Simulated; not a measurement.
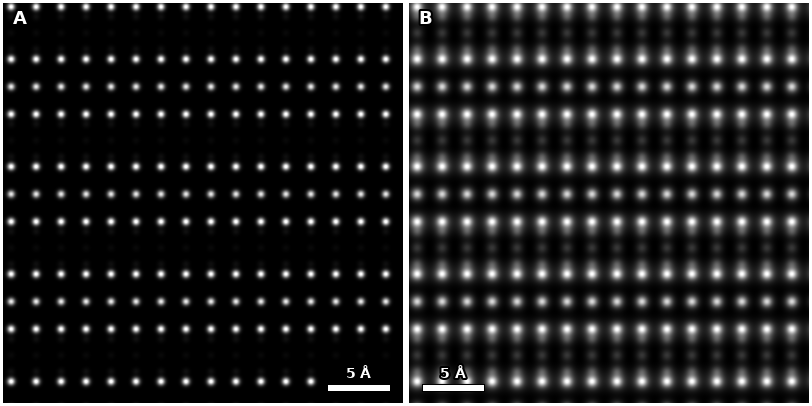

Two simulated images of the same area of Sr₂BBrN₂ (R-3m, No. 166) along [210], with a probe of 0.50 Å. One is incoherent Z contrast (Z^1.7 per atom), the other the projected potential of neutral atoms blurred by the probe (iDPC-like, thin sample). Brightness is counted from the darkest point of the image. Structure used: coordinates from a relaxation with DFT r2SCAN, scalar-relativistic, plane waves, PAW.

> Which panel is which, and how can one tell?

A is the Z-contrast image and B the potential image. The columns of 1 B per repeat reach about 3 % of the brightest peak (1 Sr) in A but about 21 % in B, mainly since the potential grows much more slowly with atomic number. The B columns show clearly in B alone.

Cost: the r2SCAN cell relaxation behind this (6 atoms in its input) took 3.6 min on one thread of AMD EPYC (Zen 3), with a peak memory of 0.8 GiB. The host was shared with other jobs. The program was a development build.
